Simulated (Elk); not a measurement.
## K2Se: 7 runs along one coordinate

System: K2Se (Fm-3m, 3 atoms in the cell).
Method: Kohn-Sham DFT of a periodic cell, PBEsol, APW+lo converged, no spin polarisation (Elk 11.2.3 (patched build)).

The 7 runs differ only in the geometry, by an even scaling of the cell at fixed fractional positions. The structure derives from an entry of the Crystallography Open Database.

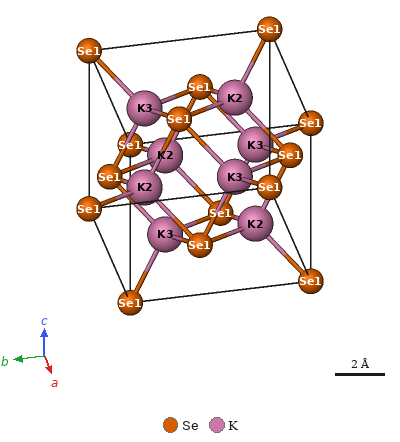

Figure 1. The structure of run 4 (ball-and-stick view of the cell 4 times as large as that of the calculation, set on its symmetry axes, seen at an oblique angle; atoms are numbered from 1 in the order of the input). An atom can appear more than once, as a periodic image.

## Input of run 4
```
tasks
  0

xctype
  22

rgkmax
  10.0

gmaxvr
  20.0

lmaxapw
  10

lmaxo
  8

nrmtscf
  1.5

nxlo
  2

lorbcnd
  .true.

nempty
  8

epspot
  1e-06

epsengy
  1e-05

maxscl
  120

stype
  3

swidth
  0.001837466

tforce
  .true.

sppath
  './'

avec
  0.00000000000 7.25276886631 7.25276886631
  7.25276886631 0.00000000000 7.25276886631
  7.25276886631 7.25276886631 0.00000000000

atoms
  2
  'Se.in'
  1
  0.0000000000 0.0000000000 0.0000000000   0.000 0.000 0.000
  'K.in'
  2
  0.7500000000 0.7500000000 0.7500000000   0.000 0.000 0.000
  0.2500000000 0.2500000000 0.2500000000   0.000 0.000 0.000

ngridk
  6 6 6
```

Command:
```bash
OMP_NUM_THREADS=8 elk
```

Lattice vectors (Å) and fractional positions of run 4:
```
   0.000000    3.838000    3.838000
   3.838000    0.000000    3.838000
   3.838000    3.838000    0.000000
Se  0.000000  0.000000  0.000000
K   0.750000  0.750000  0.750000
K   0.250000  0.250000  0.250000
```

Run 3 differs from it as follows:
```diff
-  0.00000000000 7.25276886631 7.25276886631
-  7.25276886631 0.00000000000 7.25276886631
-  7.25276886631 7.25276886631 0.00000000000
+  0.00000000000 7.20409109851 7.20409109851
+  7.20409109851 0.00000000000 7.20409109851
+  7.20409109851 7.20409109851 0.00000000000
```

## Results, with one run withheld

| run | volume per atom (Å³) | free energy per atom, from the lowest run given (meV) | gap on the mesh (eV) |
| --- | --- | --- | --- |
| 1 | 35.428 | 2.24 | 2.19 |
| 2 | 36.182 | 0.00 | 2.14 |
| 3 | 36.936 | ? | ? |
| 4 | 37.690 | 0.80 | 2.06 |
| 5 | 38.444 | 3.48 | 2.02 |
| 6 | 39.197 | 7.45 | 1.98 |
| 7 | 39.951 | 12.62 | 1.94 |

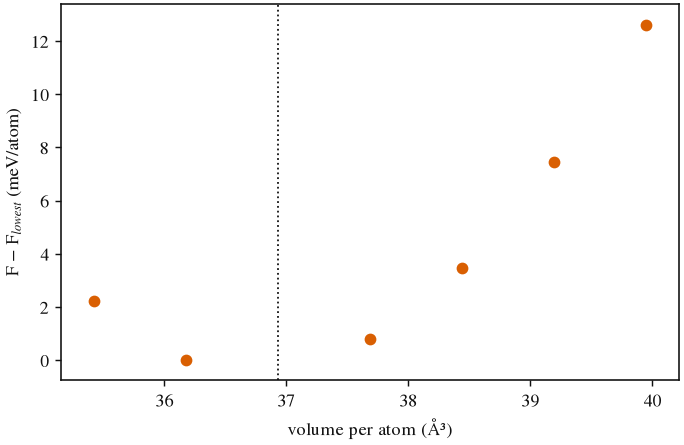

Figure 2. Free energy per atom of the runs given; the dotted line marks run 3.

Estimate the energy of run 3 from the others.

A cubic polynomial in V^(−2/3) (the Birch–Murnaghan form), fitted to the 6 runs given, misses them by at most 0.01 meV per atom. With x = V^(−2/3) − 0.08885 Å⁻², it reads F = 0.98423 − 1778.4 x + 5.4185e+05 x² + 1.0234e+06 x³ (meV per atom). At run 3 it gives −0.41 meV per atom, and the run itself gives −0.42. The fit has its minimum at 36.741 Å³ per atom, where V d²F/dV² gives 17.4 GPa: the bulk modulus at this level, since symmetry fixes the shape and the positions. The gap on the mesh goes, without turning, from 2.19 eV in run 1 to 1.94 eV in run 7; run 3 has 2.10 eV. These are gaps of this functional on this mesh, which can miss the band edges; they aren't the measured gap.

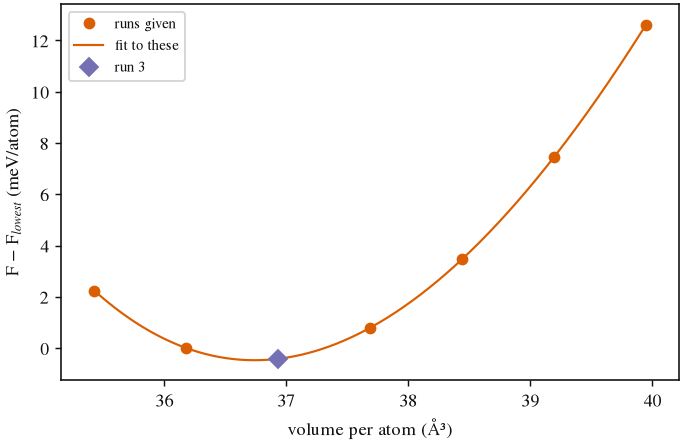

Figure 3. The fit and the withheld run.

## End of the output (run 3)
```
[...]
  species : 1 (Se)
   atom 1                    :    32.49331070     (  0.5765602153E-04)
  species : 2 (K)
   atom 1                    :    17.60089528     ( -0.6275706195E-06)
   atom 2                    :    17.60089528     ( -0.6275706195E-06)
 total in muffin-tins        :    67.69510126
 total calculated charge     :    71.99995055
 total charge                :    72.00000000
 error                       :   0.4944819331E-04

┌──────────────────────────────┐
│ Self-consistent loop stopped │
└──────────────────────────────┘

Wrote STATE.OUT

Warning : forces can be off the total's slope at a low rgkmax or by a GGA

Forces :
 species :    1 (Se)
  atom :    1
   Hellmann-Feynman          :    -0.00000000    0.00000000    0.00000000
   IBS                       :     0.00000000   -0.00000000   -0.00000000
   total force               :     0.00000000   -0.00000000   -0.00000000
   total magnitude           :     0.00000000
 species :    2 (K)
  atom :    1
   Hellmann-Feynman          :     0.00000000    0.00000000    0.00000000
   IBS                       :    -0.00000000   -0.00000000   -0.00000000
   total force               :     0.00000000    0.00000000    0.00000000
   total magnitude           :     0.00000000
  atom :    2
   Hellmann-Feynman          :    -0.00000000   -0.00000000    0.00000000
   IBS                       :     0.00000000    0.00000000   -0.00000000
   total force               :    -0.00000000    0.00000000   -0.00000000
   total magnitude           :     0.00000000
```

Warnings of the run: forces can be off the total's slope: 2 to 8 per cent in diamond at rgkmax 7 and under, 4e-4 Ha/bohr in iron by PBE: check them with a larger rgkmax.

Cost: 7 timed runs behind this (PBEsol equation of state; inputs of 3 atoms) took 28 to 31 s of wall time each (median 30 s), on 8 threads of Intel Xeon 6975P-C (Granite Rapids). The hosts were shared with other jobs.
